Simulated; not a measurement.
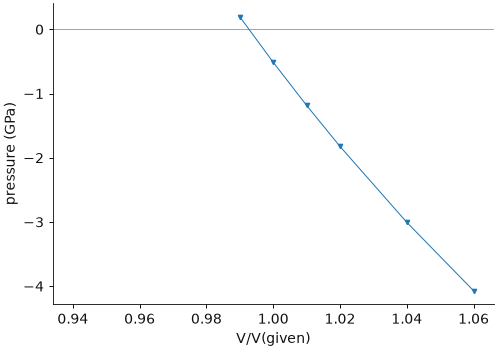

Plotted: pressure against V/V(given) for LaAs, space group Fm-3m (No. 225).

The given structure:
```cif
data_structure
_symmetry_space_group_name_H-M 'P 1'
_symmetry_Int_Tables_number 1
_cell_length_a 4.3310
_cell_length_b 4.3310
_cell_length_c 4.3310
_cell_angle_alpha 60.000
_cell_angle_beta 60.000
_cell_angle_gamma 60.000
_cell_volume 57.45
loop_
_atom_site_label
_atom_site_type_symbol
_atom_site_fract_x
_atom_site_fract_y
_atom_site_fract_z
_atom_site_occupancy
La1 La 0.00000 0.00000 0.00000 1
As1 As 0.50000 0.50000 0.50000 1
```

Calculation: periodic Kohn-Sham DFT of a crystal at fixed atoms, scaled to the stated factor times the given cell; pressure positive in compression. Level: PBEsol.

method frozen-core PAW; relativity scalar; k mesh 12×12×12; occupations Fermi–Dirac; smearing width 0.05 eV; wave cutoff 420 eV; PAW set soft_2.

V(given) is 28.72 Å³/atom.

The points at V/V(given) 0.94, 0.96 and 0.98 are left out of the plot. What values does the calculation give there?

```
V/V(given)  pressure (GPa)
      0.94           4.326
      0.96           2.548
      0.98           0.940
```

Limits of the calculation: PAW files made with PBE; no spin-orbit coupling on heavy atoms.

Cost: 9 timed runs behind this (inputs of 2 atoms) needed 5.4 to 15 s of wall time each (median 5.7 s), on one thread of Arm Neoverse V2. Launch command: `dft run input.yaml --threads 1 --pin off --max-ram 3072MiB --backend cpu --events-out ev --progress --plain --runs-dir out`. The hosts were shared, and the program was a development build.
